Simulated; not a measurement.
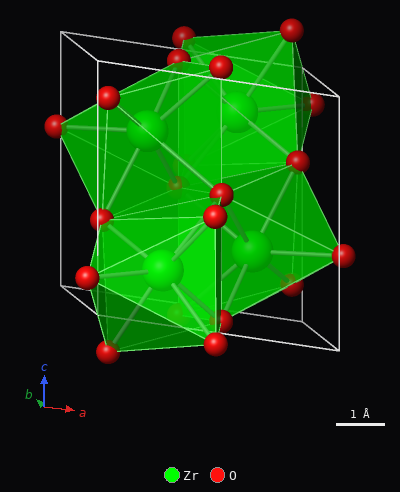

The structure as given in the input (polyhedral view of the cell of the calculation, seen at an oblique angle; polyhedra are completed across the faces of the cell). An atom can appear more than once, as a periodic image.

# Band-structure calculation of ZrO2

ZrO2 (P2₁/c, 12 atoms in the cell), computed with DFT r2SCAN, scalar-relativistic, plane waves, PAW, no spin polarisation.

The structure derives from an entry of the Crystallography Open Database.

### The input
```yaml
crystal:
  lattice:
    - [5.1543011481, 0.0, -0.0112910507]
    - [0.0, 5.2255625185, 0.0]
    - [-0.8602085777, 0.0, 5.2616510873]
  atoms:
    - { symbol: Zr, position: [0.2761165557, 0.0421325969, 0.2097331464] }
    - { symbol: Zr, position: [0.7238834443, 0.5421325969, 0.2902668536] }
    - { symbol: Zr, position: [0.7238834443, 0.9578674031, 0.7902668536] }
    - { symbol: Zr, position: [0.2761165557, 0.4578674031, 0.7097331464] }
    - { symbol: O, position: [0.4496807536, 0.7572560856, 0.4777904085] }
    - { symbol: O, position: [0.5503192464, 0.2572560856, 0.0222095915] }
    - { symbol: O, position: [0.5503192464, 0.2427439144, 0.5222095915] }
    - { symbol: O, position: [0.4496807536, 0.7427439144, 0.9777904085] }
    - { symbol: O, position: [0.0687780745, 0.3327438586, 0.34476061] }
    - { symbol: O, position: [0.9312219255, 0.8327438586, 0.15523939] }
    - { symbol: O, position: [0.9312219255, 0.6672561414, 0.65523939] }
    - { symbol: O, position: [0.0687780745, 0.1672561414, 0.84476061] }
basis:
  ecutwfc: 500
kpoints:
  mp_grid: { grid: [6, 6, 6] }
  band_path:
    path:
      - [0.0, 0.0, 0.0]
      - [0.0, 0.5, 0.0]
      - [0.0, 0.5, 0.5]
      - [0.0, 0.0, 0.5]
      - [0.0, 0.0, 0.0]
      - [-0.5, 0.0, 0.5]
      - [-0.5, 0.5, 0.5]
      - [0.0, 0.5, 0.0]
      - [-0.5, 0.5, 0.0]
      - [-0.5, 0.0, 0.0]
      - [0.0, 0.0, 0.0]
    npoints: 10
hamiltonian:
  xc: r2scan
scf:
  occupations: { method: gaussian, width: 0.02 }
  n_extra_bands: 30
output:
  forces: true
  stress: true
  eigenvalues: true
  populations: true
  dos: { projected: true, de: 0.02, nscf_kmesh: { grid: [9, 9, 9] } }
  bader: false
  write_density: true
  write_potential: true
  elf: true
  volumetric_format: npy
```

Launched with:
```bash
dft run input.yaml --threads 4 --pin off --max-ram 10240MiB --backend cpu --events-out ev --progress --plain --runs-dir out
```

### The program's output
```
scf.n_extra_bands = 30 over 48 filled bands (N_el = 96.0): the run solves 78 bands
Engine: dft, x86_64-unknown-linux-gnu
Pseudopotentials: kind: paw
Pseudopotential: Zr, paw, valence charge 12, recommended cutoff 500 eV (meta_gga), Zr.paw
Pseudopotential: O, paw, valence charge 6, recommended cutoff 500 eV (meta_gga), O.paw
Functional definition: r2SCAN
  parameter k0 = 0.174
  parameter k1 = 0.065
  parameter a1 = 4.9479
  exchange = r2scan_x(k0 = k0, k1 = k1, a1 = a1)
  correlation = r2scan_c
Crystal: 12 atoms, lattice volume = 141.667 Å³
Basis set: ecut = 500 eV, 3633 PW (Γ), exchange–correlation on 160×160×160 points (64 copies of the dense FFT grid, shifted against one another)
Bands: 78, of which v1, the nominal top of the filled ones, is band 48 counted from 1 (47 counted from 0)
Symmetry: 4 space group operations
Space group: P21/c (ITA 14), of the structure as read, at distance tolerance 5.2e-5 Å
k-points: 80 of 216
Non-local potential: Zr, projectors of the file, l = 0: 3, l = 1: 2, l = 2: 2, l = 3: 2
Non-local potential: O, projectors of the file, l = 0: 2, l = 1: 2, l = 2: 1
PAW form: soft (Blöchl's): semilocal exchange-correlation on the pseudo side does not see the compensation charge
PAW frozen core: Zr, regenerated for the run's functional (the file was generated under x = pbe(κ = 0.804, μ = 0.2195149727645171), c = pbe(β = 0.06672455060314922))
PAW frozen core: O, regenerated for the run's functional (the file was generated under x = pbe(κ = 0.804, μ = 0.2195149727645171), c = pbe(β = 0.06672455060314922))
PAW one-centre angular grid: Zr, 590 points (default); XC on 160 Gauss nodes
PAW one-centre angular grid: O, 302 points (default); XC on 160 Gauss nodes
Initial density: superposition of atomic densities (neutral atoms: chi_scale 0, normalization atom), corrected by the library's trained network
Initial wavefunctions: pseudopotential atomic-orbital guess
Functional: x = r2scan, c = r2scan; τ floored in thin density (d = 2e-4 eV/Å³)
SCF iter   1: F=—  HF=-21352.688286 eV  |F-HF|=—  |Δ(HF+E_count)|=         —  Δρ=1.41e-2  dr2=3.37e-1  dr2_τ=7.29e-1  ethr=1.77e-3  ⟨swp⟩=6.0  Hψ=25345  notcnv=0  defer=907
preconditioner: auto → Resta (q_TF=auto, 2.557 Å⁻¹)  ε∞=2.9  [insulator: Δε(μ)=4.471 eV  Ē_g=21.140 eV  σ=0.020 eV  W_gap=1.00  n_scr=34 (ndim 8)  ℏωp=29.3 eV  f_vac=0.029  D(μ)=0.00/eV (n_scr^D=0)  ε∞_Penn≈2.9]
SCF iter   2: F=—  HF=-21352.911499 eV  |F-HF|=—  |Δ(HF+E_count)|=   2.23e-1  Δρ=6.73e-3  dr2=2.33e-2  dr2_τ=1.47e-2  ethr=3.51e-4  ⟨swp⟩=2.0  Hψ=10151  notcnv=0  defer=1905
SCF iter   3: F=—  HF=-21352.911161 eV  |F-HF|=—  |Δ(HF+E_count)|=   3.37e-4  Δρ=2.92e-3  dr2=5.91e-3  dr2_τ=8.09e-4  ethr=2.43e-5  ⟨swp⟩=2.0  Hψ=8645  notcnv=0  defer=1905
SCF iter   4: F=—  HF=-21352.911441 eV  |F-HF|=—  |Δ(HF+E_count)|=   2.80e-4  Δρ=5.78e-4  dr2=3.12e-4  dr2_τ=6.28e-5  ethr=6.16e-6  ⟨swp⟩=2.0  Hψ=8318  notcnv=0  defer=1905
SCF iter   5: F=—  HF=-21352.911446 eV  |F-HF|=—  |Δ(HF+E_count)|=   5.23e-6  Δρ=2.30e-4  dr2=5.56e-5  dr2_τ=1.10e-5  ethr=3.25e-7  ⟨swp⟩=2.0  Hψ=6895  notcnv=0  defer=1905
SCF iter   6: F=—  HF=-21352.911448 eV  |F-HF|=—  |Δ(HF+E_count)|=   1.29e-6  Δρ=5.24e-5  dr2=3.59e-6  dr2_τ=2.79e-7  ethr=5.79e-8  ⟨swp⟩=2.0  Hψ=6242  notcnv=0  defer=1905
SCF iter   7: F=—  HF=-21352.911449 eV  |F-HF|=—  |Δ(HF+E_count)|=   1.00e-6  Δρ=1.68e-5  dr2=4.29e-7  dr2_τ=3.20e-8  ethr=3.74e-9  ⟨swp⟩=2.0  Hψ=7427  notcnv=0  defer=1905
SCF iter   8: F=-21352.911449 eV  HF=-21352.911449 eV  |F-HF|=1.51e-8  |Δ(HF+E_count)|=   5.22e-8  Δρ=4.07e-6  dr2=2.47e-8  dr2_τ=5.98e-10  ethr=1.04e-10  ⟨swp⟩=15.0  Hψ=44524  notcnv=0
SCF 1 converged in 8 iterations: F = -21352.911449 eV  dr2 = 2.47e-8
  greatest PAW one-centre occupation: 0.990 electrons in one spin orbital (limit 2), on the Zr atom at site 2 (counted from 0), in its partial waves of l = 1
NSCF: frozen V_eff on 101 k-points
NSCF: frozen V_eff on 205 k-points
SCF converged after 8 iterations
Free energy (F): -21352.911449 eV
Harris-Foulkes:  -21352.911449 eV  (|F-HF|=1.51e-8)
Internal energy: -21352.911449 eV  (E = F + TS)
E sigma→0 (E₀):  -21352.911449 eV
Fermi energy:    12.150803 eV
--- Per-component energies (eV) ---
  E_band       = -452.233339
  E_kinetic    = 2754.909266
  E_local      = -5100.519069  (includes V_loc(G=0)·N_el)
  E_nonlocal   = 678.154244
  E_hartree    = 1713.313702
  E_xc         = -1221.083575
  E_vxc        = -1704.188677  (∫ρ·V_xc dr)
  E_paw        = -13158.286027  (= ΣΔE_a)
  E_vpaw       = -611.213333  (= ΣTr[D̂ρ^β])
  E_aug_tail   = 0.008195  (compensation charges beyond the density's cutoff)
  E_vtau       = 103.981789  (kinetic-family band-sum trace: ∫τ·v_τ [+ j·A + Jᵃ·Aᵃ] dr)
  E_ewald      = -7018.493690
  E_core_change = -0.914494  (= ΣΔE_core)
  E_smearing   = -0.000000  (= −TS)
  E_closure    = -0.000000  (closes the sum)
  Σ components = -21352.911449   (vs F -21352.911449, Δ=0.00e0)
--- Forces (eV/Å), atoms counted from 1 ---
  atom   1  Zr     0.00188946    -0.00037706     0.00073228
  atom   2  Zr    -0.00188946    -0.00037706    -0.00073228
  atom   3  Zr    -0.00188946     0.00037706    -0.00073228
  atom   4  Zr     0.00188946     0.00037706     0.00073228
  atom   5  O     -0.00007895     0.00025891     0.00068738
  atom   6  O      0.00007895     0.00025891    -0.00068738
  atom   7  O      0.00007895    -0.00025891    -0.00068738
  atom   8  O     -0.00007895    -0.00025891     0.00068738
  atom   9  O      0.00045938     0.00008320     0.00019490
  atom  10  O     -0.00045938     0.00008320    -0.00019490
  atom  11  O     -0.00045938    -0.00008320    -0.00019490
  atom  12  O      0.00045938    -0.00008320     0.00019490
  max |Σ_I F_I| component: 6.51e-19 eV/Å
--- Stress (GPa, compression-positive) ---
        0.000365       0.000000       0.000067
        0.000000       0.004155       0.000000
        0.000069       0.000000      -0.001732
  P = ⅓ Tr σ = 0.0009 GPa (0.009 kbar)
--- Band table (eV; the first three rows and the last of 80) ---
  k-point 0: bands = ["-38.9489", "-38.8853", "-38.8782", "-38.8770", "-16.9123", "-16.8501", "-16.8398", "-16.4923", "-16.3882", "-16.3190", "-16.2604", "-16.2286", "-16.1869", "-16.1666", "-16.1168", "-16.0384", "-8.4894", "-7.5454", "-7.3640", "-7.2684", "-6.7329", "-6.6280", "-6.4043", "-6.2879", "5.0664", "5.0687", "5.5025", "5.6375", "5.6775", "6.0247", "6.7971", "6.9421", "7.2480", "7.4232", "7.5339", "7.5772", "8.1854", "8.2472", "8.2840", "8.3000", "8.4619", "8.9054", "8.9521", "9.2614", "9.4562", "9.5542", "9.8768", "10.0728", "14.6006", "14.9660", "15.2391", "15.5305", "15.5768", "15.9923", "16.1430", "16.4059", "16.4640", "17.0001", "17.1582", "17.1806", "17.4888", "17.6103", "17.9052", "18.5785", "18.6603", "19.0219", "19.7498", "19.9676", "20.3451", "22.7854", "23.1709", "23.3986", "23.9715", "24.2143", "25.4245", "25.4397", "25.7873", "26.0038"]
  k-point 1: bands = ["-38.9446", "-38.8888", "-38.8782", "-38.8778", "-16.8861", "-16.8226", "-16.7969", "-16.5206", "-16.4336", "-16.2968", "-16.2558", "-16.2496", "-16.1902", "-16.1614", "-16.1230", "-16.0850", "-8.3772", "-7.5138", "-7.3591", "-7.2374", "-6.7647", "-6.6814", "-6.4671", "-6.3179", "5.1311", "5.1984", "5.5640", "5.7138", "5.8420", "6.1171", "6.7149", "6.9349", "7.1523", "7.3196", "7.5325", "7.6882", "7.9170", "8.1039", "8.2636", "8.4444", "8.4958", "8.7416", "8.8975", "9.3022", "9.3624", "9.5257", "9.7839", "9.9701", "14.6328", "14.9691", "15.0771", "15.4950", "15.7732", "15.9942", "16.2741", "16.3613", "16.5919", "16.8056", "17.1929", "17.4829", "17.5738", "17.7470", "17.9114", "18.5638", "18.6405", "19.0744", "19.6022", "20.0050", "20.2784", "22.0975", "23.4072", "23.4973", "24.2202", "24.2920", "25.2081", "25.7908", "25.8769", "26.1857"]
  k-point 2: bands = ["-38.9326", "-38.9001", "-38.8784", "-38.8783", "-16.8098", "-16.7515", "-16.6840", "-16.5768", "-16.5451", "-16.3273", "-16.2513", "-16.2453", "-16.2082", "-16.1785", "-16.1497", "-16.1381", "-8.0760", "-7.4326", "-7.3546", "-7.3127", "-6.7997", "-6.7092", "-6.6095", "-6.4212", "5.3135", "5.5555", "5.6680", "5.8828", "6.2735", "6.4390", "6.5071", "6.7432", "6.7920", "7.3945", "7.4540", "7.5681", "7.7505", "7.8701", "8.1287", "8.3095", "8.5935", "8.6578", "8.8125", "9.0953", "9.4558", "9.5083", "9.5628", "9.7325", "14.7050", "14.9315", "15.0305", "15.2930", "16.0061", "16.0073", "16.4510", "16.4899", "16.6436", "16.7002", "17.2610", "17.5560", "18.0156", "18.0167", "18.1474", "18.5435", "18.5674", "19.2502", "19.2970", "20.0344", "20.1684", "21.0308", "23.5328", "24.0897", "24.0917", "24.6934", "24.9901", "25.6941", "26.0943", "26.3729"]
  k-point 79: bands = ["-38.9060", "-38.9060", "-38.8886", "-38.8886", "-16.8657", "-16.8657", "-16.8114", "-16.8114", "-16.2720", "-16.2720", "-16.1911", "-16.1911", "-16.1758", "-16.1758", "-16.0999", "-16.0999", "-7.8129", "-7.8129", "-7.5721", "-7.5721", "-6.5401", "-6.5401", "-6.4223", "-6.4223", "5.7868", "5.7868", "6.0765", "6.0765", "6.2592", "6.2592", "6.6376", "6.6376", "7.3473", "7.3473", "7.4196", "7.4196", "7.8527", "7.8527", "7.9608", "7.9608", "8.5807", "8.5807", "8.8682", "8.8682", "9.0610", "9.0610", "9.3920", "9.3920", "14.6773", "14.6773", "15.2200", "15.2200", "15.5980", "15.5980", "15.9422", "15.9422", "16.7896", "16.7896", "16.8044", "16.8044", "17.9479", "17.9479", "18.9661", "18.9661", "19.5332", "19.5332", "19.9380", "19.9380", "21.5533", "21.5533", "22.0062", "22.0062", "23.9123", "23.9123", "24.3817", "24.3817", "27.5442", "27.5442"]
--- Löwdin populations: 12 sites ---
  site symbol       q [e]
     0     Zr     10.4647
     1     Zr     10.4647
     2     Zr     10.4647
     3     Zr     10.4647
     4      O      6.7414
     5      O      6.7414
     6      O      6.7414
     7      O      6.7414
     8      O      6.6895
     9      O      6.6895
    10      O      6.6895
    11      O      6.6895
  spilling = 0.004349 (of n_electrons = 96.000000)
```

### File populations.tsv
```
# site	symbol	l	j	q
# orbitals = lowdin
# n_electrons = 96.000000
# spilling = 0.004349
0	Zr	0_4S	-	1.952653
0	Zr	0_5S	-	0.396231
0	Zr	1_4P	-	5.979417
0	Zr	2_4D	-	2.136375
1	Zr	0_4S	-	1.952653
1	Zr	0_5S	-	0.396231
1	Zr	1_4P	-	5.979417
1	Zr	2_4D	-	2.136375
2	Zr	0_4S	-	1.952653
2	Zr	0_5S	-	0.396231
2	Zr	1_4P	-	5.979417
2	Zr	2_4D	-	2.136375
3	Zr	0_4S	-	1.952653
3	Zr	0_5S	-	0.396231
3	Zr	1_4P	-	5.979417
3	Zr	2_4D	-	2.136375
4	O	0_2S	-	1.726341
4	O	1_2P	-	5.015091
5	O	0_2S	-	1.726341
5	O	1_2P	-	5.015091
6	O	0_2S	-	1.726341
6	O	1_2P	-	5.015091
7	O	0_2S	-	1.726341
7	O	1_2P	-	5.015091
8	O	0_2S	-	1.717895
8	O	1_2P	-	4.971631
9	O	0_2S	-	1.717895
9	O	1_2P	-	4.971631
10	O	0_2S	-	1.717895
10	O	1_2P	-	4.971631
11	O	0_2S	-	1.717895
11	O	1_2P	-	4.971631
```

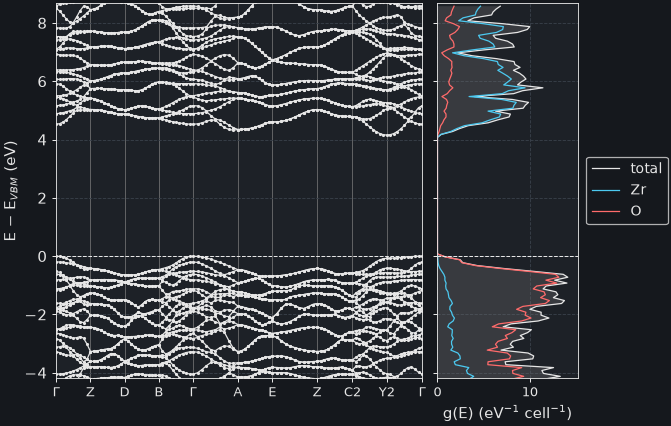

Band structure along Γ–Z–D–B–Γ–A–E–Z–C2–Y2–Γ and density of states (projected on Löwdin-orthogonalised atomic shells), with energies from the valence-band top. There is a gap of 4.16 eV on this path, indirect, from Γ to Y2.

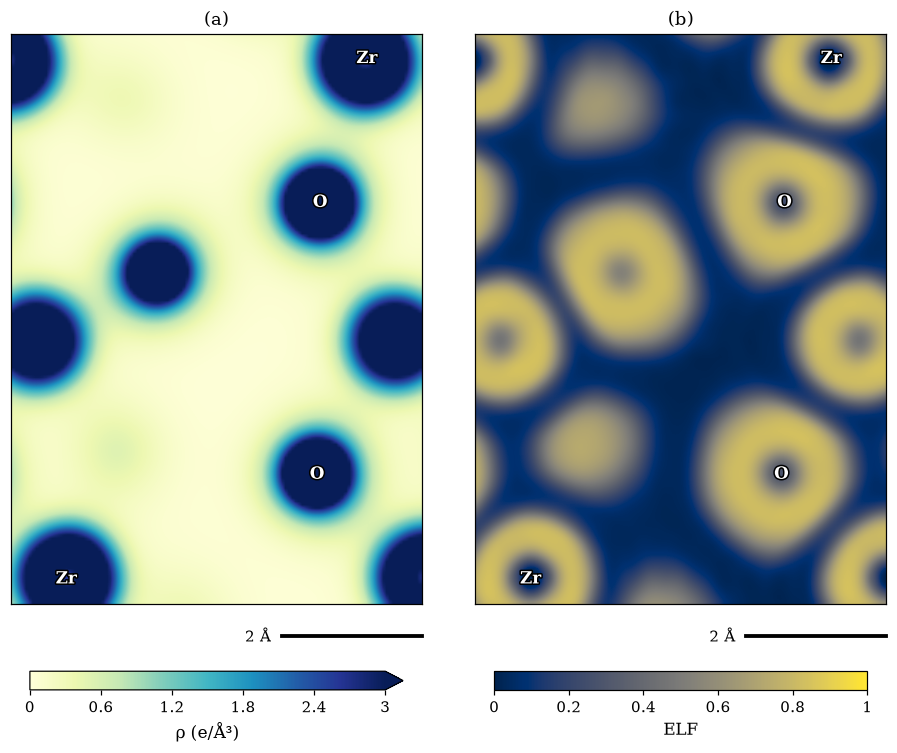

(a) valence charge density (pseudo); (b) ELF on the (011̄) plane of the conventional cell. Zr–O (2.15 Å): ρ at the midpoint is about 0.58 e/Å³; the ELF peaks at about 0.85 in the valence shell of O, 0.6 Å from its nucleus, and drops to about 0.20 between the two atoms. Away from the nuclei the density in this plane falls to 0.03 e/Å³ at its lowest. The strong features right at Zr lie inside the PAW spheres (semicore, d or f shells) and say nothing about bonding. Core electrons are frozen (PAW), so the fields are smoothed inside the atomic spheres.

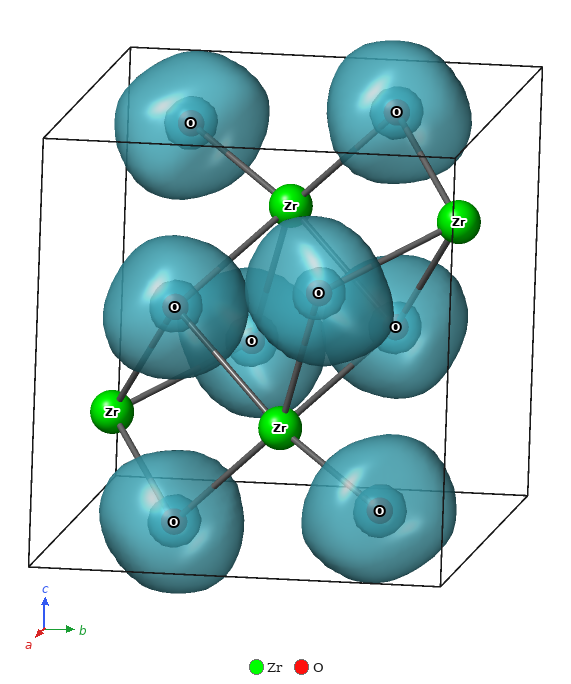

Isosurface of the electron localisation function at 0.65 (cyan), seen slightly off an axis. Core shells and regions of very low density are left out. Sticks mark near contacts. The outline is the cell set on symmetry axes. Values along the shortest contacts: Zr–O (2.05 Å): the ELF peaks at about 0.80 in the valence shell of O, 0.6 Å from its nucleus, and drops to about 0.25 between the two atoms. Zr–O (2.15 Å): the ELF peaks at about 0.85 in the valence shell of O, 0.6 Å from its nucleus, and drops to about 0.20 between the two atoms.

### Summary

| quantity | value |
| --- | --- |
| outcome | converged |
| space group (tolerance 0.01 Å) | P2₁/c (14) |
| electrons treated | 96 |
| free energy | −21352.9114 eV |
| Fermi energy | 12.151 eV |
| gap on the k-point mesh | 4.16 eV |
| gap on the band path | 4.16 eV |
| pressure | 0.00 GPa |
| largest force (length of the vector) | 0.002 eV/Å |
| hardware | 4 threads of Intel Xeon (Granite Rapids), 32 GiB of memory available, shared host |
| wall time | 41 s (CPU time 2.7 min) |
| peak memory | 2.1 GiB |
